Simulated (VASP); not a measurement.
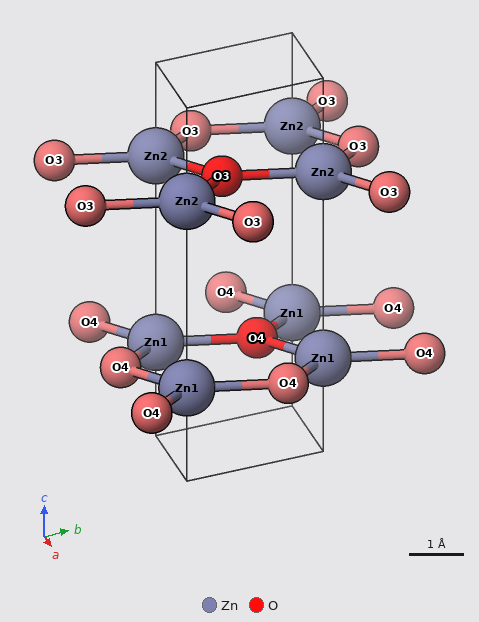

Figure 1. The input geometry (ball-and-stick view of the cell of the calculation, seen slightly off an axis; neighbours outside the cell are drawn fainter; atoms are numbered from 1 in the order of the input). Near neighbours in the crystal (not all of them lie inside the picture): Zn has 3 O at 1.92 Å; O has 3 Zn at 1.92 Å.

## Geometry relaxation, with input and output: ZnO

The run: geometry relaxation of ZnO (P6₃/mmc, 4 atoms in the cell). Method and program: Kohn-Sham DFT of a periodic cell, BEEF-vdW, VASP PAW PBE potentials, minimal, release 54, no spin polarisation (VASP 6.6.1).

The structure derives from a Materials Project entry. It belongs to a series of runs on one base structure; here: volume scaled by 1.04.

## INCAR
```
SYSTEM = ZnO
PREC = Accurate
ENCUT = 500
EDIFF = 1E-7
ISMEAR = 0
SIGMA = 0.05
LREAL = .False.
LASPH = .True.
NELM = 100
ALGO = Fast
ISIF = 2
LWAVE = .False.
LCHARG = .False.
GGA = BF
LUSE_VDW = .True.
ZAB_VDW = -1.8867
IBRION = 2
NSW = 40
EDIFFG = -0.01
```

## KPOINTS
```
regular mesh
0
Gamma
  9 9 4
  0 0 0
```

## POSCAR
```
ZnO
1.0
    3.3312348463      0.0000000000      0.0000000000
   -1.6656174231      2.8849340028      0.0000000000
    0.0000000000      0.0000000000      7.2242737071
Zn O
2 2
Selective dynamics
Direct
    0.0000000000      0.0000000000      0.2500000000  F F F
    0.0000000000      0.0000000000      0.7500000000  T T T
    0.6666666667      0.3333333333      0.7500000000  T T T
    0.3333333333      0.6666666667      0.2500000000  T T T
```

Run on 1 thread of Intel Xeon @ 2.50GHz (Skylake/Cascade Lake), 64 GiB of memory available, shared host.

Command:
```bash
cat potpaw_PBE.54/Zn/POTCAR potpaw_PBE.54/O/POTCAR > POTCAR
mpirun -np 1 vasp_std > vasp.out
```

## OSZICAR
```
N       E                     dE             d eps       ncg     rms          rms(c)
DAV:   1     0.301990864040E+03    0.30199E+03   -0.18341E+04  1584   0.206E+03
DAV:   2     0.238338899882E+02   -0.27816E+03   -0.26520E+03  1748   0.418E+02
DAV:   3    -0.118599557229E+02   -0.35694E+02   -0.35453E+02  1822   0.156E+02
DAV:   4    -0.126249308598E+02   -0.76498E+00   -0.76408E+00  1788   0.248E+01
DAV:   5    -0.126310226380E+02   -0.60918E-02   -0.60913E-02  1776   0.209E+00    0.169E+01
RMM:   6    -0.771852623012E+01    0.49125E+01   -0.18849E+01  1596   0.233E+01    0.104E+01
RMM:   7    -0.772564595980E+01   -0.71197E-02   -0.17832E+00  1595   0.109E+01    0.410E+00
RMM:   8    -0.769809827395E+01    0.27548E-01   -0.29198E-01  1588   0.400E+00    0.243E+00
RMM:   9    -0.770697017431E+01   -0.88719E-02   -0.96708E-02  1596   0.292E+00    0.403E-01
RMM:  10    -0.770752212340E+01   -0.55195E-03   -0.39598E-02  1626   0.111E+00    0.133E-01
RMM:  11    -0.770935696487E+01   -0.18348E-02   -0.70872E-03  1584   0.809E-01    0.871E-02
RMM:  12    -0.770946235003E+01   -0.10539E-03   -0.24891E-03  1623   0.379E-01    0.500E-02
RMM:  13    -0.770950080778E+01   -0.38458E-04   -0.44259E-04  1621   0.124E-01    0.458E-02
RMM:  14    -0.770950032730E+01    0.48049E-06   -0.70609E-05  1591   0.833E-02    0.139E-02
RMM:  15    -0.770949892624E+01    0.14011E-05   -0.24538E-05  1588   0.383E-02    0.768E-03
RMM:  16    -0.770949887917E+01    0.47073E-07   -0.38396E-06  1599   0.148E-02    0.456E-03
RMM:  17    -0.770949902530E+01   -0.14614E-06   -0.85280E-07  1153   0.723E-03    0.279E-03
RMM:  18    -0.770949908726E+01   -0.61960E-07   -0.22556E-07  1020   0.363E-03
   1 F= -.77094991E+01 E0= -.77094991E+01  d E =-.770950E+01
```

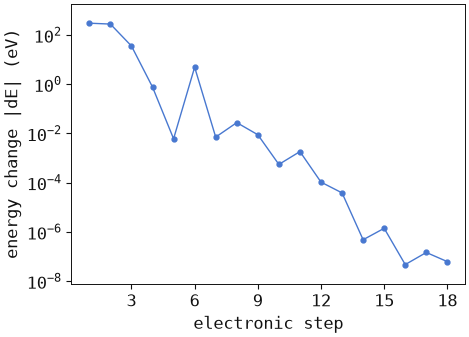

Figure 2. Convergence of the self-consistent field: energy change |dE| against the electronic step. It takes 18 electronic steps. The density is held fixed in the first few steps, and dE rises again when its update begins.

## Parts of OUTCAR
```
SYSTEM = ZnO
   PREC = Accurate
   ENCUT = 500
   EDIFF = 1E-7
   ISMEAR = 0
   LREAL = .False.
   LASPH = .True.
   NELM = 100
   ISIF = 2
   GGA = BF
   IBRION = 2
   NSW = 40
   EDIFFG = -0.01

 ion  position               nearest neighbor table
   1  0.000  0.000  0.250-   4 1.92   4 1.92   4 1.92
   2  0.000  0.000  0.750-   3 1.92   3 1.92   3 1.92
   3  0.667  0.333  0.750-   2 1.92   2 1.92   2 1.92
   4  0.333  0.667  0.250-   1 1.92   1 1.92   1 1.92

  LATTYP: Found a hexagonal cell.
 ALAT       =     3.3312348463
 C/A-ratio  =     2.1686473756

  Lattice vectors:

 A1 = (   3.3312348463,   0.0000000000,   0.0000000000)
 A2 = (  -1.6656174231,   2.8849340028,   0.0000000000)
 A3 = (   0.0000000000,   0.0000000000,   7.2242737071)

Analysis of symmetry for initial positions (statically):
=====================================================================
 Subroutine PRICEL returns:
 Original cell was already a primitive cell.

 Routine SETGRP: Setting up the symmetry group for a
 hexagonal supercell.

 Subroutine GETGRP returns: Found 24 space group operations
 (whereof 12 operations were pure point group operations)
 out of a pool of 24 trial point group operations.

The static configuration has the point symmetry D_3d.
 The point group associated with its full space group is D_6h.

Analysis of symmetry for dynamics (positions and initial velocities):
=====================================================================
 Subroutine PRICEL returns:
 Original cell was already a primitive cell.

 Routine SETGRP: Setting up the symmetry group for a
 hexagonal supercell.

 Subroutine GETGRP returns: Found 24 space group operations
 (whereof 12 operations were pure point group operations)
 out of a pool of 24 trial point group operations.

The dynamic configuration has the point symmetry D_3d.
 The point group associated with its full space group is D_6h.

Analysis of constrained symmetry for selective dynamics:
=====================================================================
 Subroutine PRICEL returns:
 Original cell was already a primitive cell.

 Routine SETGRP: Setting up the symmetry group for a
 hexagonal supercell.

 Subroutine GETGRP returns: Found 24 space group operations
 (whereof 12 operations were pure point group operations)
 out of a pool of 24 trial point group operations.

The constrained configuration has the point symmetry D_3d.
 The point group associated with its full space group is D_6h.

 Subroutine INISYM returns: Found 24 space group operations
 (whereof 12 operations are pure point group operations),
 and found     1 'primitive' translations

----------------------------------------------------------------------------------------

                                     Primitive cell

  volume of cell :      69.4281

  direct lattice vectors                    reciprocal lattice vectors
     3.331234846  0.000000000  0.000000000     0.300188983  0.173314190  0.000000000
    -1.665617423  2.884934003  0.000000000     0.000000000  0.346628380  0.000000000
     0.000000000  0.000000000  7.224273707     0.000000000  0.000000000  0.138422219

  length of vectors
     3.331234846  3.331234846  7.224273707     0.346628380  0.346628380  0.138422219

  position of ions in fractional coordinates (direct lattice)
     0.000000000  0.000000000  0.250000000
     0.000000000  0.000000000  0.750000000
     0.666666667  0.333333333  0.750000000
     0.333333333  0.666666667  0.250000000

  ion indices of the primitive-cell ions
   primitive index   ion index
                 1           1
                 2           2
                 3           3
                 4           4

----------------------------------------------------------------------------------------

 KPOINTS: regular mesh

Automatic generation of k-mesh.
 Grid dimensions read from file:
 generate k-points for:    9    9    4

 Generating k-lattice:

  Cartesian coordinates                     Fractional coordinates (reciprocal lattice)
     0.033354331  0.019257132  0.000000000     0.111111111  0.000000000  0.000000000
     0.000000000  0.038514264  0.000000000     0.000000000  0.111111111  0.000000000
     0.000000000  0.000000000  0.034605555     0.000000000  0.000000000  0.250000000

  Length of vectors
     0.038514264  0.038514264  0.034605555

  Shift w.r.t. Gamma in fractional coordinates (k-lattice)
     0.000000000  0.000000000  0.000000000

 Subroutine IBZKPT returns following result:
 ===========================================

 Found     36 irreducible k-points:

 Following reciprocal coordinates:
            Coordinates               Weight
  0.000000  0.000000  0.000000      1.000000
  0.111111 -0.000000  0.000000      6.000000
  0.222222  0.000000  0.000000      6.000000
  0.333333 -0.000000  0.000000      6.000000
  0.444444  0.000000  0.000000      6.000000
  0.111111  0.111111  0.000000      6.000000
  0.222222  0.111111  0.000000     12.000000
  0.333333  0.111111  0.000000     12.000000
  0.444444  0.111111  0.000000      6.000000
  0.222222  0.222222  0.000000      6.000000
  0.333333  0.222222  0.000000     12.000000
  0.333333  0.333333  0.000000      2.000000
  0.000000  0.000000  0.250000      2.000000
  0.111111 -0.000000  0.250000     12.000000
  0.222222  0.000000  0.250000     12.000000
  0.333333 -0.000000  0.250000     12.000000
  0.444444  0.000000  0.250000     12.000000
  0.111111  0.111111  0.250000     12.000000
  0.222222  0.111111  0.250000     24.000000
  0.333333  0.111111  0.250000     24.000000
  0.444444  0.111111  0.250000     12.000000
  0.222222  0.222222  0.250000     12.000000
  0.333333  0.222222  0.250000     24.000000
  0.333333  0.333333  0.250000      4.000000
 [... further k-points ...]
   k-points           NKPTS =     36   k-points in BZ     NKDIM =     36   number of bands    NBANDS=     22
   number of dos      NEDOS =    301   number of ions     NIONS =      4
   total plane-waves  NPLWV =  31104
   dimension x,y,z NGX =    24 NGY =   24 NGZ =   54
   dimension x,y,z NGXF=    48 NGYF=   48 NGZF=  108
   ions per type =               2   2
   NGX,Y,Z   is equivalent  to a cutoff of  11.98, 11.98, 12.43 a.u.
   NGXF,Y,Z  is equivalent  to a cutoff of  23.95, 23.95, 24.85 a.u.
 SYSTEM =  ZnO
   PREC   = accura    normal or accurate (medium, high low for compatibility)
   ISTART =      0    job   : 0-new  1-cont  2-samecut
   ICHARG =      2    charge: 1-file 2-atom 10-const
   ISPIN  =      1    spin polarized calculation?
   LNONCOLLINEAR =      F non collinear calculations
   LSORBIT =      F    spin-orbit coupling
   LASPH  =      T    aspherical Exc in radial PAW
   ENCUT  =  500.0 eV  36.75 Ry    6.06 a.u.   6.07  6.07 13.17*2*pi/ulx,y,z
   NELM   =    100;   NELMIN=  2; NELMDL= -5     # of ELM steps
   EDIFF  = 0.1E-06   stopping-criterion for ELM
   LREAL  =      F    real-space projection
   EDIFFG = -.1E-01   stopping-criterion for IOM
   NSW    =     40    number of steps for IOM
   IBRION =      2    ionic relax: 0-MD 1-quasi-New 2-CG
   NFREE  =      1    steps in history (QN), initial steepest desc. (CG)
   ISIF   =      2    stress and relaxation
   ISYM   =      2    0-nonsym 1-usesym 2-fastsym
   POTIM  = 0.5000    time-step for ionic-motion
   TEBEG  =    0.0;   TEEND  =   0.0 temperature during run
   PSTRESS=    0.0 pullay stress
   NELECT =      36.0000    total number of electrons
   NUPDOWN=      -1.0000    fix difference up-down
   EMIN   =  10.00;   EMAX   =-10.00  energy-range for DOS
   EFERMI =   0.00;   METHOD = LEGACY
   ISMEAR =     0;   SIGMA  =   0.05  broadening in eV -4-tet -1-fermi 0-gaus
   EFERMI_NEDOS =   21; number of points for ismear=-14 and -15
   IALGO  =     68    algorithm
   IMIX   =      4    mixing-type and parameters
     AMIX     =   0.40;   BMIX     =  1.00
     AMIX_MAG =   1.60;   BMIX_MAG =  1.00
  volume/ion in A,a.u.               =      17.36       117.13
  Fermi-wavevector in a.u.,A,eV,Ry     =   1.315216  2.485399 23.535279  1.729794
  Thomas-Fermi vector in A             =   2.445415
   LORBIT       =      0    0 simple, 1 ext, 2 COOP (PROOUT), +10 PAW based schemes
   GGA     = BF    functional components
   LHFCALC =     F    Hartree Fock is set to
   AEXX    =    0.0000 exact exchange contribution
   IVDW_NL    =     1    kernel type
   BPARAM     = 6.3000
   IVDW    =     0    specifies the selected vdW correction
   LEPSILON=     F    determine dielectric tensor
   LRPA    =     F    only Hartree local field effects (RPA)
 conjugate gradient relaxation of ions
 non-spin polarized calculation
 RMM-DIIS sequential band-by-band and
 Gauss-broadening in eV      SIGMA  =   0.05
  energy-cutoff  :      500.00
  volume of cell :       69.43
 maximum number of plane-waves:      1794
   NGX = 13   NGY = 13   NGZ = 27

 number of electron      35.9999999 magnetization

 Free energy of the ion-electron system (eV)
  ---------------------------------------------------
  ext. energy  EPLUGINS =         0.00000000
  ---------------------------------------------------
  free energy    TOTEN  =        -7.70949909 eV

  energy without entropy =       -7.70949909  energy(sigma->0) =       -7.70949909

 E-fermi :  -1.0448     XC(G=0):  -8.6610     alpha+bet : -5.4184

 val. band max:       -1.3004660630   @ k =   0.0000   0.0000   0.0000
 cond. band min:      -0.2791753182   @ k =   0.0000   0.0000   0.0000
 fundamental gap:      1.0212907449
 Fermi energy:        -1.0448448213

 k-point     1 :       0.0000    0.0000    0.0000
  band No.  band energies     occupation
      1     -18.4704      2.00000
      2     -18.4029      2.00000
      3      -7.2534      2.00000
      4      -7.2534      2.00000
      5      -7.2414      2.00000
      6      -7.2414      2.00000
      7      -6.3635      2.00000
      8      -6.1948      2.00000
      9      -6.1947      2.00000
     10      -6.1637      2.00000
     11      -6.1637      2.00000
     12      -6.1098      2.00000
     13      -4.0223      2.00000
     14      -2.7453      2.00000
     15      -1.3059      2.00000
     16      -1.3059      2.00000
     17      -1.3005      2.00000
     18      -1.3005      2.00000
     19      -0.2792      0.00000
     20       2.0506      0.00000
     21       4.1171      0.00000
     22       9.5797      0.00000

 k-point     2 :       0.1111   -0.0000    0.0000
  band No.  band energies     occupation
      1     -18.4206      2.00000
      2     -18.3571      2.00000
      3      -7.2648      2.00000
      4      -7.2540      2.00000
      5      -7.1802      2.00000
      6      -7.1683      2.00000
      7      -6.3452      2.00000
      8      -6.2731      2.00000
      9      -6.2135      2.00000
     10      -6.1992      2.00000
     11      -6.1672      2.00000
     12      -6.0928      2.00000
     13      -3.8125      2.00000
     14      -2.6323      2.00000
     15      -2.0525      2.00000
     16      -1.8227      2.00000
     17      -1.5032      2.00000
     18      -1.4751      2.00000
     19       0.4826      0.00000
     20       2.6396      0.00000
     21       4.0916      0.00000
     22       9.4447      0.00000

 k-point     3 :       0.2222    0.0000    0.0000
  band No.  band energies     occupation
      1     -18.2920      2.00000
      2     -18.2396      2.00000
      3      -7.2566      2.00000
      4      -7.2488      2.00000
      5      -6.9775      2.00000
      6      -6.9662      2.00000
      7      -6.4303      2.00000
      8      -6.3283      2.00000
      9      -6.2940      2.00000
     10      -6.2103      2.00000
     11      -6.1762      2.00000
     12      -6.0514      2.00000
     13      -3.2930      2.00000
     14      -3.1510      2.00000
     15      -2.8626      2.00000
     16      -2.3585      2.00000
     17      -1.9861      2.00000
     18      -1.9352      2.00000
     19       1.6330      0.00000
     20       3.8412      0.00000
     21       4.0256      0.00000
     22       8.8210      0.00000

 k-point     4 :       0.3333   -0.0000    0.0000
  band No.  band energies     occupation
      1     -18.1400      2.00000
      2     -18.1042      2.00000
      3      -7.1593      2.00000
      4      -7.1527      2.00000
      5      -6.7057      2.00000
      6      -6.6966      2.00000
      7      -6.5657      2.00000
      8      -6.4436      2.00000
      9      -6.2230      2.00000
     10      -6.2055      2.00000
     11      -6.1863      2.00000
     12      -5.9972      2.00000
     13      -4.2244      2.00000
     14      -3.9149      2.00000
     15      -2.6703      2.00000
     16      -2.5469      2.00000
     17      -2.4791      2.00000
     18      -2.0772      2.00000
     19       2.8366      0.00000
     20       3.9487      0.00000
     21       4.9945      0.00000
     22       7.5586      0.00000

 k-point     5 :       0.4444    0.0000    0.0000
  band No.  band energies     occupation
      1     -18.0356      2.00000
      2     -18.0165      2.00000
      3      -7.0092      2.00000
      4      -7.0009      2.00000
      5      -6.6381      2.00000
      6      -6.5120      2.00000
      7      -6.4914      2.00000
      8      -6.4865      2.00000
      9      -6.2313      2.00000
     10      -6.1930      2.00000
     11      -6.0458      2.00000
     12      -5.9356      2.00000
     13      -5.0476      2.00000
     14      -4.6556      2.00000
     15      -2.9361      2.00000
     16      -2.8584      2.00000
     17      -2.1685      2.00000
     18      -1.9654      2.00000
     19       3.8985      0.00000
     20       3.9492      0.00000
     21       5.2400      0.00000
     22       7.2321      0.00000

 [... the levels of 18 k-points are left out ...]

 k-point    24 :       0.3333    0.3333    0.2500
  band No.  band energies     occupation
      1     -17.9620      2.00000
      2     -17.9620      2.00000
      3      -6.8709      2.00000
      4      -6.8581      2.00000
      5      -6.5658      2.00000
      6      -6.5658      2.00000
      7      -6.2790      2.00000
      8      -6.2790      2.00000
      9      -6.2290      2.00000
     10      -6.2290      2.00000
     11      -5.5656      2.00000
     12      -5.5656      2.00000
     13      -5.0091      2.00000
     14      -4.6277      2.00000
     15      -4.5827      2.00000
     16      -4.5827      2.00000
     17      -1.8462      2.00000
     18      -1.8462      2.00000
     19       4.2385      0.00000
     20       4.9708      0.00000
     21       7.4409      0.00000
     22       7.8292      0.00000

 [... further k-points ...]

------------------------ aborting loop because EDIFF is reached ----------------------------------------

  FORCE on cell =-STRESS in cart. coord.  units (eV):
  Direction    XX          YY          ZZ          XY          YZ          ZX
  --------------------------------------------------------------------------------------
  -------------------------------------------------------------------------------------
  Total       -1.1787023     -1.1787023      0.1475808     -0.0000000      0.0000000      0.0000000
  in kB      -27.2006555    -27.2006555      3.4056906     -0.0000000      0.0000000      0.0000000
  external PRESSURE =     -16.9985401 kB  Pullay stress =       0.0000000 kB

 VOLUME and BASIS-vectors are now :
 -----------------------------------------------------------------------------
  energy-cutoff  :      500.00
  volume of cell :       69.43
      direct lattice vectors                 reciprocal lattice vectors
     3.331234846  0.000000000  0.000000000     0.300188983  0.173314190  0.000000000
    -1.665617423  2.884934003  0.000000000     0.000000000  0.346628380  0.000000000
     0.000000000  0.000000000  7.224273707     0.000000000  0.000000000  0.138422219

 POSITION                                       TOTAL-FORCE (eV/Angst)
 -----------------------------------------------------------------------------------
      0.00000      0.00000      1.80607        -0.000000      0.000000      0.000000
      0.00000      0.00000      5.41821         0.000000     -0.000000      0.000000
      1.66562      0.96164      5.41821        -0.000000      0.000000     -0.000000
     -0.00000      1.92329      1.80607         0.000000      0.000000      0.000000
 -----------------------------------------------------------------------------------
    total drift:                               -0.000000      0.000000      0.000000

  FREE ENERGIE OF THE ION-ELECTRON SYSTEM (eV)
  ---------------------------------------------------
  free  energy   TOTEN  =        -7.7094990873 eV

  energy  without entropy=       -7.7094990873  energy(sigma->0) =       -7.70949909

Total vdW correction in eV:      7.3111215

 reached required accuracy - stopping structural energy minimisation
```

## CONTCAR
```
ZnO
   1.00000000000000
     3.3312348463000001    0.0000000000000000    0.0000000000000000
    -1.6656174231000000    2.8849340028000001    0.0000000000000000
     0.0000000000000000    0.0000000000000000    7.2242737071000001
  Zn              O
     2     2
Selective dynamics
Direct
     0.0000000000000000    0.0000000000000000    0.2500000000000000   F   F   F
     0.0000000000000000    0.0000000000000000    0.7500000000000000   T   T   T
     0.6666666667000030    0.3333333332999970    0.7500000000000000   T   T   T
     0.3333333332999970    0.6666666667000030    0.2500000000000000   T   T   T

  0.00000000E+00  0.00000000E+00  0.00000000E+00
  0.00000000E+00  0.00000000E+00  0.00000000E+00
  0.00000000E+00  0.00000000E+00  0.00000000E+00
  0.00000000E+00  0.00000000E+00  0.00000000E+00
```

## Key numbers

| quantity | value |
| --- | --- |
| outcome | converged |
| space group (tolerance 0.01 Å) | P6₃/mmc (194) |
| electrons treated | 36 |
| free energy | −7.7095 eV |
| Fermi energy | −1.045 eV |
| gap on the k-point mesh | 1.02 eV |
| pressure | −1.70 GPa |
| final volume | 69.43 Å³ |
| largest force (length of the vector), held atoms and coordinates included | under 0.001 eV/Å |
| wall time | 1.7 min |
| peak memory | 0.4 GiB |
